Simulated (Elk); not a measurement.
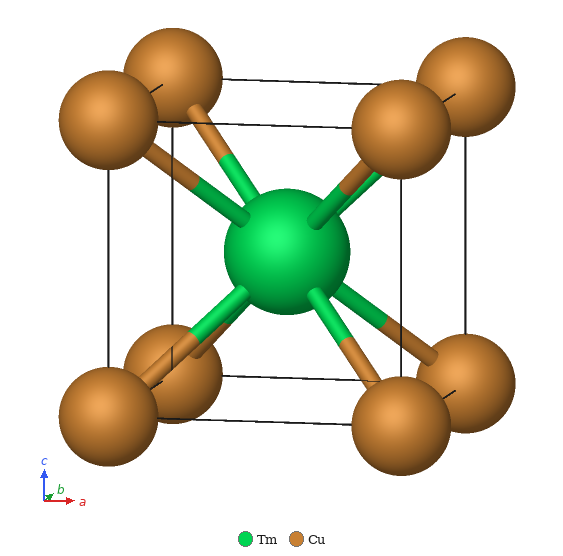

An orthographic ball-and-stick view of the structure, slightly off an axis. The edges of the conventional unit cell are marked.

Question: Find the formula by counting the atoms in the cell.

Answer: TmCu. The cell holds 1 Tm, 1 Cu, counting shared atoms by their share.

Question: Lattice type?

Answer: Primitive cubic.

Question: What structure family is shown?

Answer: Caesium chloride (CsCl, B2) type.

Question: What does the coordination shell of Tm look like?

Answer: Eight Cu in a cubic arrangement.

Question: What kind of network do the bonds form?

Answer: The bonds build a three-dimensional framework.

It goes back to a structure listed in the Materials Project. Earlier steps of the study may have refined or changed the cell and positions. It went into a calculation with Elk.

Timing: the Elk run behind this (2 atoms in its input) took 4.9 min (wall time) on one thread (processor not recorded).
